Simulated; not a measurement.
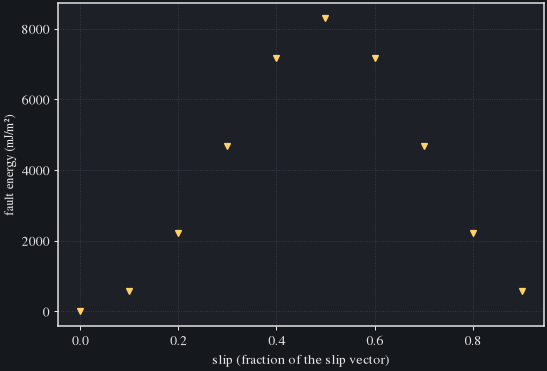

The figure shows the fault energy against slip.

Calculation: rigid slide of a crystal across a plane by tilting cell vector c, one fault a cell, unrelaxed, by plane-wave density functional theory with PAW datasets, free energies less that of the undisturbed cell; scalar-relativistic. Level: r2SCAN, no spin polarisation.

### For which of these solids was it computed?
A. InGaAs₂, P-4m2 (No. 115), 26.6 Å³/atom
B. Si₇Ge, P-43m (No. 215), 20.4 Å³/atom
C. BN, P6_3mc (No. 186), 5.9 Å³/atom

C, BN: fault energy from 0.0 mJ/m² to 8306.9 mJ/m². The others give: InGaAs₂, fault energy from 0.0 mJ/m² to 2404.7 mJ/m²; Si₇Ge, fault energy from 0.0 mJ/m² to 19801.5 mJ/m².

For InGaAs₂, limits of the calculation: narrow smearing for a metal; odd k mesh can miss points on the zone edge; reference crystal is not relaxed.

For Si₇Ge, limits of the calculation: atoms far too close at some points of the scan; odd k mesh can miss points on the zone edge.

Time and hardware: 20 of the runs behind this (r2SCAN single point; inputs of 8 to 16 atoms) took 3.8 to 91 s of wall time each (median 30 s), on 2 threads of Intel Xeon 6975P-C (Granite Rapids) or Intel Xeon Platinum 8488C (Sapphire Rapids). The hosts were shared, and the program was a development build.
